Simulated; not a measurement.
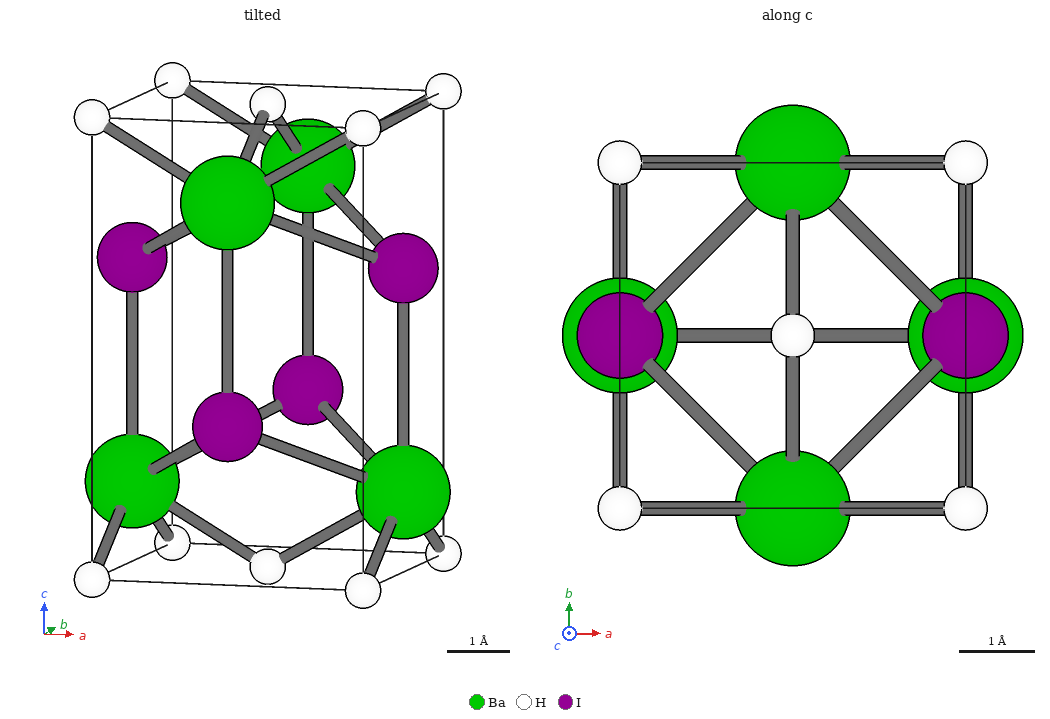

We look at a ball-and-stick model of the crystal slightly off an axis and along the c axis. The frame is the conventional unit cell; atoms at its boundary are shown with their periodic copies.

BaHI, PbFCl type, space group P4/nmm (No. 129), a = 4.627 Å, b = 4.627 Å, c = 7.638 Å, α = 90.00°, β = 90.00°, γ = 90.00°. Starting structure: a structure based on an entry of the Crystallography Open Database. The cell was then strained or its atoms displaced on purpose. A calculation with the program used it as input.

This one geometry was computed with an electronic-structure code (DFT, plane waves, PAW) at three levels of theory: r2SCAN, HSE06 and PBE. It was relaxed with r2SCAN and then strained.

> How does the band gap change with the level of theory?

PBE: a gap of 2.56 eV, direct; r2SCAN: a gap of 2.97 eV, direct; HSE06: a gap of 3.43 eV, direct.

> Collect the results in a table.

| level | cutoff (eV) | k-mesh of the run's cell | gap (eV) | pressure (GPa) |
| --- | --- | --- | --- | --- |
| r2SCAN | 500 | 6×6×4 | 2.97 | 2.3 |
| HSE06 | 420 | 4×4×2 | 3.43 | 2.1 |
| PBE | 420 | 6×6×4 | 2.56 | 2.3 |

Gaps are taken on the k-mesh, the band path or extra points of each run.

Wall times with 6 atoms in the input: PBE single point, 4.2 s; r2SCAN single point, 8.4 s; HSE06 single point, 61 s. They ran on 4 threads of Arm Neoverse V1. The times give a sense of scale, and aren't a controlled comparison. The hosts were shared, and the program was a development build.
